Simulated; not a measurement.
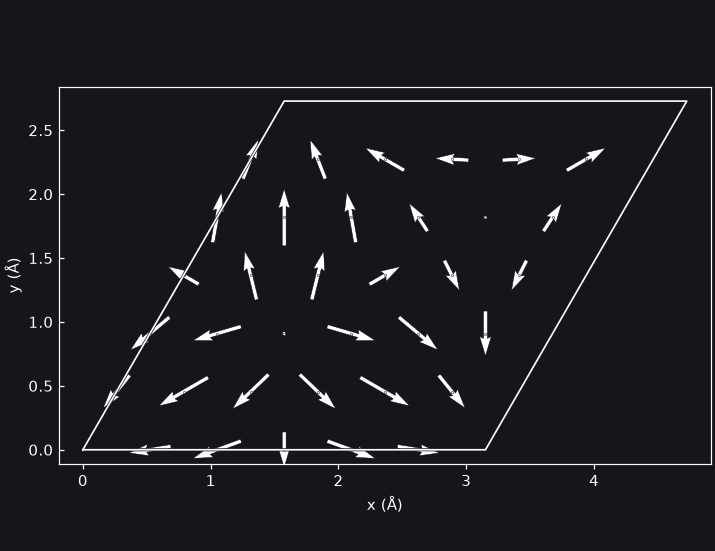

GaN (F-43m, No. 216; 12 atoms in the cell). Gamma surface: rigid slide across a plane, one fault a cell; the plane is (1 −1 1) of the conventional cell, and the faces at the cut hold N and Ga. Places are given modulo a cell vector. The map is drawn in real space over the plane of the slide. Nothing is relaxed (rigid halves, spacing across the cut fixed). The grid has 6 × 6 points; 10 points were computed and 26 follow by symmetry. Level of theory: DFT LDA, scalar-relativistic, plane waves, PAW. Settings: cutoff 520 eV, k-mesh 10×10×2 in the order of the run's cell vectors, gaussian smearing 0.05 eV, no spin polarisation.

The picture shows dots at the grid points, arrows along the force (downhill), their lengths compressed, the outline of one cell of the plane.

The arrows alone are given. Where is the energy lowest?

Answer. The arrows converge at (0/6, 0/6) of the cell vectors (read from the interpolated surface).

The energy map of the same scan:

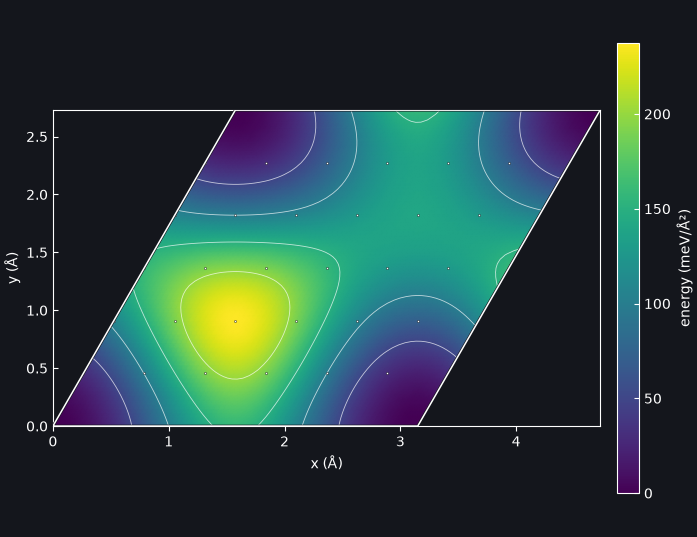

Energies are in meV/Å², from the lowest grid point; between grid points the surface is interpolated.

PAW datasets: the set soft_1.

Cost: the run behind this (12 atoms in its input) took 17 min (wall time) on 2 threads of Arm Neoverse N1. Launch command: `dft run input.yaml --threads 2 --pin off --max-ram 4096MiB --backend cpu --events-out ev --progress --plain --runs-dir out`. The host was shared, and the program was a development build.
